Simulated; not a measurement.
Take the following structure.

```xyz
4
Lattice="3.5410 0.0000 0.0000 0.0000 3.5410 0.0000 0.0000 0.0000 3.5410" Properties=species:S:1:pos:R:3 pbc="T T T"
Si    0.0000    0.0000    0.0000
Ni    0.0000    1.7705    1.7705
Ni    1.7705    0.0000    1.7705
Ni    1.7705    1.7705    0.0000
```

Q: What does this file describe?

A: The stoichiometry is SiNi$_{3}$. The lattice is primitive cubic and the space group Pm-3m (No. 221). The structure is of the kind named Cu₃Au (L1₂) type. Atoms per cell: 4 (1 Si, 3 Ni). The Si atoms are each bonded to twelve Ni in a cuboctahedral arrangement at 2.50 Å. Ni is linked to eight Ni and four Si in a cuboctahedral arrangement (2.50 Å to Ni, 2.50 Å to Si). The bonds build a three-dimensional framework.

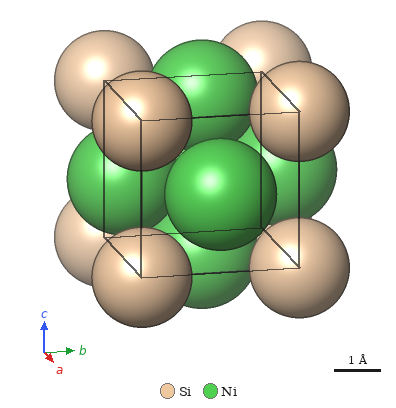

Crystal structure, space-filling style, seen slightly off an axis. The wireframe shows the conventional unit cell.

The structure comes from a structure as deposited in the Crystallography Open Database. The cell was then strained or its atoms displaced on purpose. It was run through an electronic-structure code as a DFT input.

At this level of theory the run's own cell isn't at rest (stretched, at -6 GPa), so its distances can differ from those at equilibrium, the more so the softer the solid.

Run time: a run of the PBE single point behind this (4 atoms in its input) took 3 s of wall time on one thread of Intel Xeon 6975P-C (Granite Rapids), with a peak memory of 0.44 GiB. Launch command: `dft run input.yaml --threads 1 --pin off --max-ram 2560MiB --backend cpu --events-out ev --progress --plain --runs-dir out`. The host was shared, so the time is rough. The program was a development build.
